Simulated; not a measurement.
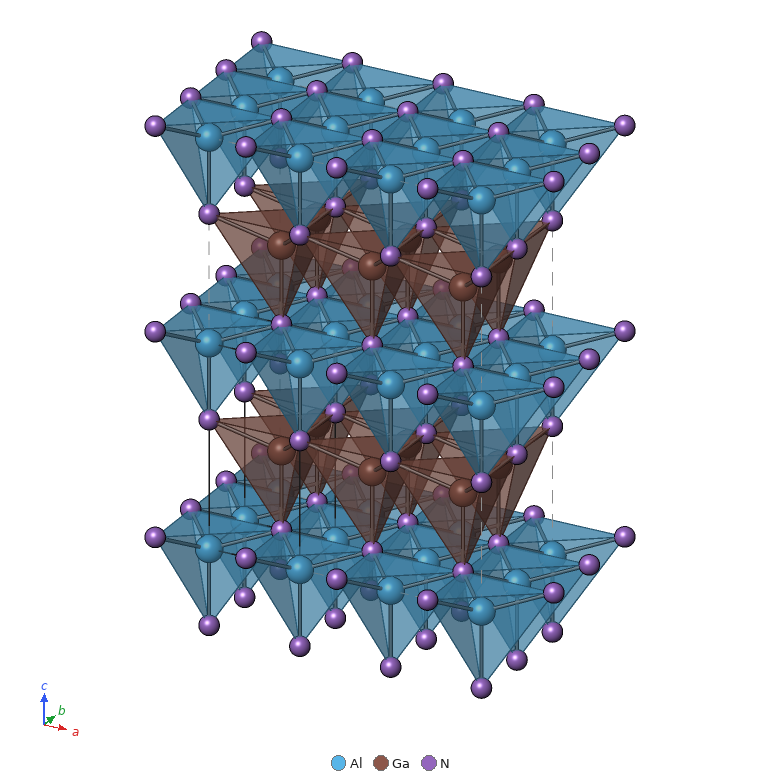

Polyhedra are drawn about Al and Ga (bonds: Al–N below 2.1 Å and Ga–N below 2.2 Å); other atoms are plain spheres.

The compound is AlGaN2 (space group P3m1, No. 156), taken as the geometry relaxed with DFT, r2SCAN, plane waves, PAW.

Sharing among the drawn polyhedra:

```
site        polyhedron  corner-sharing neighbours  edge-sharing  face-sharing   bond (Å)
  Al  AlN4 tetrahedron                         12             0             0  1.89–1.90
  Ga  GaN4 tetrahedron                         12             0             0  1.93–1.96
```

They form a three-dimensional framework of corner-sharing tetrahedra.

Run time: the r2SCAN relaxation behind this (4 atoms in its input) needed 23 s (wall time) on 2 threads of Arm Neoverse V2, with a peak memory of 0.48 GiB. The host was shared, so the time is rough. The program was a development build.
